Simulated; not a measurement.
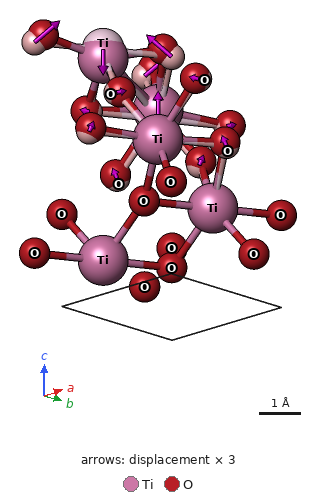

A constrained relaxation of a slab of composition TiO2 (cut from the I4_1/amd phase). The starting structure is drawn faded, the final one solid; purple arrows show the displacements, 3 times their true length.

The picture is a ball-and-stick view of the cell of the calculation, outlined in the plane, without the vacuum (origin shifted), seen from a free direction.

Case: clean slab, lower half held. The slab is the (1 1 0) face of TiO2. 6 atoms are held fixed.

The calculation used an electronic-structure code, DFT PBE+D3(BJ), scalar-relativistic, plane waves, PAW. Settings: plane-wave cutoff 420 eV; k-point mesh 6 × 6 × 1; occupations gaussian; smearing width 0.05 eV; no spin polarisation; dipole correction; atoms relaxed in a fixed cell; force threshold 0.03 eV/Å; at most 70 steps.

**Describe the change and its energy.**

Over 5 accepted moves (6 points after the start) the energy falls by 1.490 eV per cell of the calculation. The largest force component left free by the constraints goes from 4.6 to 0.011 eV/Å. The line search rejected the trial step at point 3 of the run, counted from 0. The largest moves, 0.29 Å, are those of O atoms. Largest moves by element: O 0.29 Å, Ti 0.24 Å. The cell stays as it was. Some distances before and after: Ti–Ti 3.051 → 2.877 Å, O–Ti 1.936 → 1.788 Å, O–Ti 1.992 → 1.851 Å, Ti–Ti 3.051 → 3.177 Å. Bond angles that change, for instance: O–Ti–O 180.0° → 154.2°, Ti–Ti–Ti 127.9° → 144.8°, Ti–Ti–O 141.6° → 154.5°.

Cost: a run of the PBE+D3(BJ) relaxation behind this (15 atoms in its input) took 2.8 min of wall time on 4 threads of Arm Neoverse V2, with a peak memory of 1.6 GiB. Command: `dft run input.yaml --threads 4 --pin off --max-ram 10240MiB --backend cpu --events-out ev --progress --plain --runs-dir out`. The host was shared, so the time is rough. The program was a development build.
